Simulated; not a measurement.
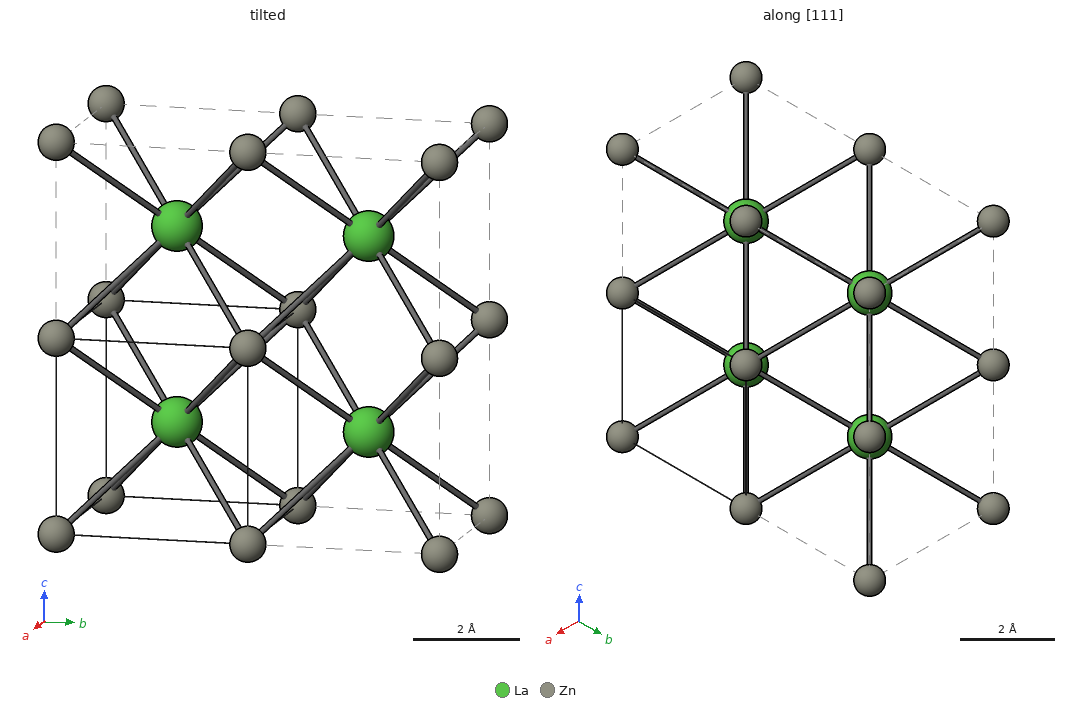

The image is a ball-and-stick drawing of a crystal, viewed slightly off an axis and along [111]. The picture spans 1×2×2 cells, one unit cell being drawn with solid lines.

Summary of the structure:

It has the composition LaZn. Strictly the space group is P4/mmm (No. 123, within 0.01 Å). It is a distorted form of a primitive cubic structure, space group Pm-3m (No. 221) within 0.25 Å: caesium chloride (CsCl, B2) type. The cell comprises 1 formula unit: 1 La, 1 Zn. About every La there are eight Zn in a cubic arrangement at about 3.3 Å. The neighbours of Zn are eight La in a cubic arrangement at about 3.3 Å. The bonds build a three-dimensional framework.

Origin of the cell: a structure as deposited in the Crystallography Open Database. The cell was then strained or its atoms displaced on purpose. A calculation with the program used it as input.

At this level of theory the cell isn't at rest (stretched, at -4 GPa), so its distances can differ from those at equilibrium, the more so the softer the solid.

Time and hardware: the run behind this (2 atoms in its input) took 7.5 s (wall time) on one thread of Arm Neoverse V1, with a peak memory of 0.44 GiB. The host was shared, so the time is rough. The program was a development build.
